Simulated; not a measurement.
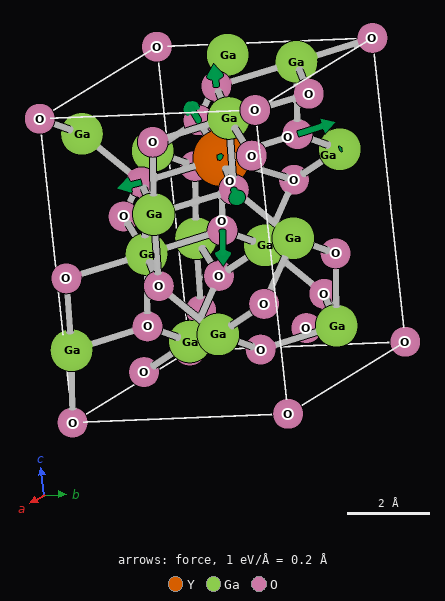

Starting geometry of a defect cell of composition YGa$_{15}$O$_{24}$ with the computed forces as green arrows. Style: ball-and-stick. Shown: the cell of the calculation (origin shifted), slightly off an axis.

The calculation used DFT PBE, scalar-relativistic, plane waves, PAW. (plane-wave cutoff 420 eV; k-point mesh 2 × 2 × 2; occupations gaussian; smearing width 0.02 eV; mesh shifted by (0.5, 0.5, 0.5); no spin polarisation; atoms relaxed in a fixed cell; force threshold 0.03 eV/Å; at most 40 steps)

Is this structure relaxed? If not, where do the atoms go?

Answer. It isn't relaxed: the largest force vector, on O atoms, is 5.15 eV/Å. The final displacements follow the starting forces only in part (cosine between the two patterns 0.78). The largest moves, 0.27 Å, are those of O atoms. Largest moves by element: O 0.27 Å, Ga 0.13 Å, Y 0.13 Å. The lattice vectors keep their values. Some distances before and after: O–Y 3.450 → 3.161 Å, O–Y 2.042 → 2.279 Å, O–Y 1.967 → 2.169 Å, O–Y 2.108 → 2.309 Å. Bond angles that change, for instance: Y–O–Ga 122.0° → 111.1°, O–Ga–O 81.0° → 89.0°, O–Ga–O 103.2° → 96.0°. Over 4 accepted moves (5 points after the start) the energy falls by 2.436 eV per cell of the calculation. The largest force component goes from 5 to 0.027 eV/Å. 1 step only repeated the SCF at the same geometry. The run took 79 s on 8 threads of Arm Neoverse V1 (shared host), peak memory 2.1 GiB.

Limits of the set-up: the periodic images lie only 7.6 Å apart, so the values are limited by the cell's size.
